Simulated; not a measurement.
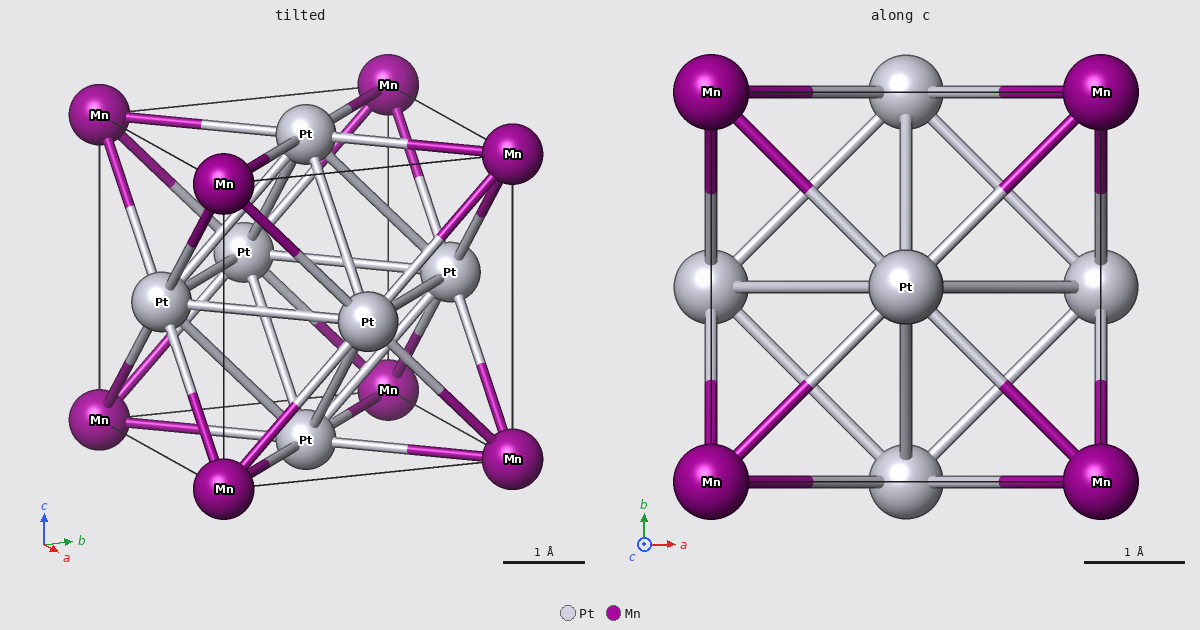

MnPt₃, Cu₃Au (L1₂) type, space group Pm-3m (No. 221), a = 3.900 Å, b = 3.900 Å, c = 3.900 Å, α = 90.00°, β = 90.00°, γ = 90.00°. Shown here is a ball-and-stick view of the crystal, taken slightly off an axis and along the c axis. The box is the conventional unit cell; atoms on or close to its faces, edges and corners are drawn wherever they repeat. This one geometry was run with four functionals. The cell is a structure as deposited in the Crystallography Open Database.

Alike in all runs: unnamed code; potentials built-in PAW; cutoff 420 eV; k mesh 4 × 4 × 4 on the run's cell of 4 atoms; occupations fermi-dirac, width 0.05 eV; collinear spin, ferromagnetic start; no spin-orbit coupling. All runs are metallic.

| level | pressure (GPa) | moment (μB/atom) |
| --- | --- | --- |
| LDA | -11.6 | 1.07 |
| HSE06 | 2.9 | 1.29 |
| PBE0 | ? | ? |
| PBEsol | -5.7 | 1.09 |

**Fill in the row of PBE0.**

Pressure 3.1 GPa; moment 1.27 μB/atom. That is the highest pressure of all.

**Order the levels by the equilibrium volume that these pressures point to, smallest first.**

LDA (-11.6 GPa), PBEsol (-5.7 GPa), HSE06 (2.9 GPa), PBE0 (3.1 GPa). A higher pressure at one volume points to a larger equilibrium volume, as long as the bulk moduli are alike; rows a few tenths of a GPa apart can't be told apart.

Notes on single rows: LDA, HSE06, PBE0 and PBEsol: the k mesh is coarse (spacing up to 0.40 Å⁻¹), so the values aren't converged; HSE06 and PBE0: the k mesh is coarse (spacing up to 0.40 Å⁻¹), so the values aren't converged, least of all with exact exchange.

Caveat: a cell with one magnetic atom can't hold antiferromagnetic order, which such compounds often take; rows whose functional differs from that of their potentials carry a shift in pressure and volume, which can reorder them; spin-orbit coupling is left out, which matters for Pt, if less for volumes and forces than for levels.

Timing: 4 timed runs behind this (inputs of 4 atoms) took 10 s to 2 min of wall time each, on 2 threads of Intel Xeon at 2.5 GHz (Skylake/Cascade Lake). Launch command: `dft run input.yaml --threads 2 --pin off --max-ram 5632MiB --backend cpu --events-out ev --progress --plain --runs-dir out`. The hosts were shared with other jobs. The program was a development build.
